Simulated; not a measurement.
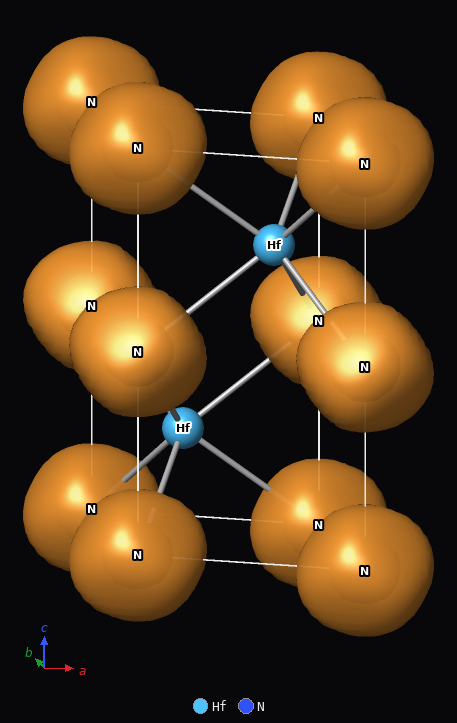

Figure 1: HfN. Isosurface of the electron localisation function at 0.7 (orange), seen slightly off an axis. Core shells and regions of very low density are left out. Sticks mark near contacts.

Space group P6₃/mmc; a cell that goes back to a database of computed crystals (as listed there, or changed since), not necessarily the ambient phase.

All numbers below come from an electronic-structure code, DFT LDA, plane waves, PAW.

> Where are the electrons localised?

At this value the surface marks out two regions wrapped around N (the valence shell of each), counted in one cell of 4 atoms. Regions shared between cells count once. Along the contacts the grid gives the following. Hf–N (2.26 Å): the ELF peaks at about 0.80 in the valence shell of N, 0.6 Å from its nucleus, and is about 0.20 at the midpoint; no shared electron pair shows on this line. Hf–Hf (3.13 Å): the ELF is about 0.20 at the midpoint; no localised pair shows between them.

Run time: the run behind this (4 atoms in its input) took 13 s on one thread of AMD EPYC 9R45 (Zen 5). The host was shared with other jobs. The program was a development build.
